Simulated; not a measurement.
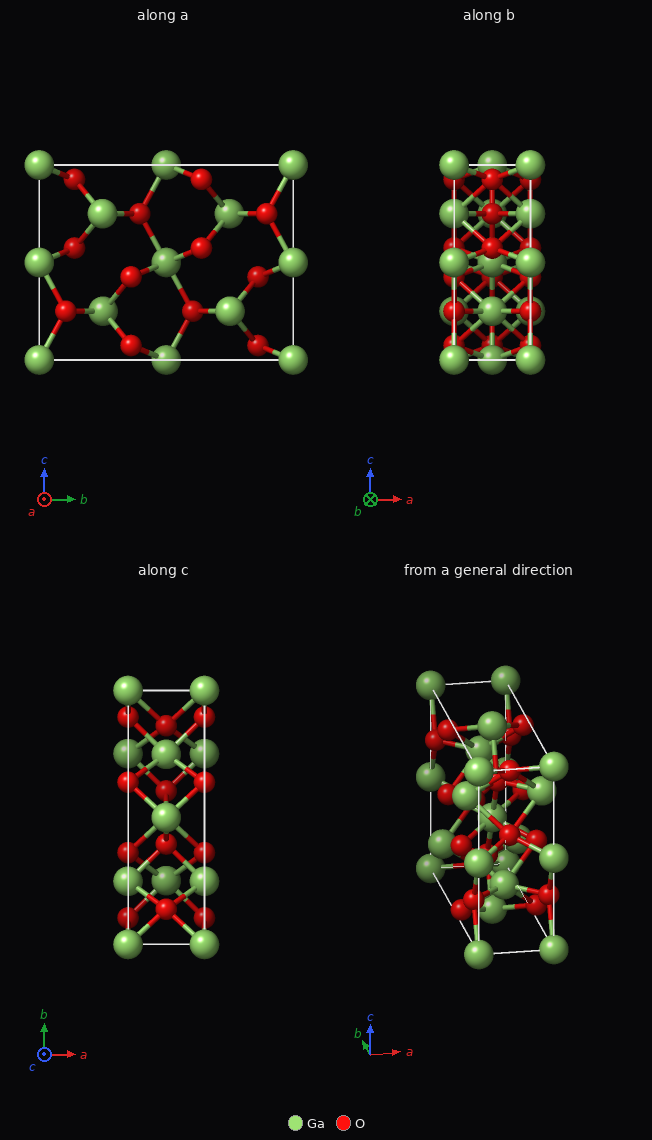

The figure gives a ball-and-stick picture of the atoms, viewed along the a axis, along the b axis, along the c axis and from a general direction. The conventional unit cell is drawn as a box.

Edges and angles: a = 2.763 Å, b = 9.183 Å, c = 7.052 Å, α = 90.00°, β = 90.00°, γ = 90.00°.

Question: Which compound is drawn?

Answer: Ga2O3. The cell holds 8 Ga, 12 O, counting shared atoms by their share.

Question: Which Bravais lattice does it have?

Answer: Base-centred orthorhombic.

Question: Determine the space group.

Answer: Cmcm (No. 63), with Ga on 4c, Ga on 4a, O on 8f and O on 4c.

Origin of the cell: a structure listed in the Materials Project. Earlier steps of the study, as a rule a relaxation of our own, may have changed the cell and positions, so they can lie some per cent off the listed ones. It was run through an electronic-structure code as a DFT input.

Cost: the LDA phonon run behind this took 4.6 min (wall time) on 2 threads of AMD EPYC 7R43 (Zen 3), with a peak memory of 1.1 GiB. The host was shared, and the program was a development build.
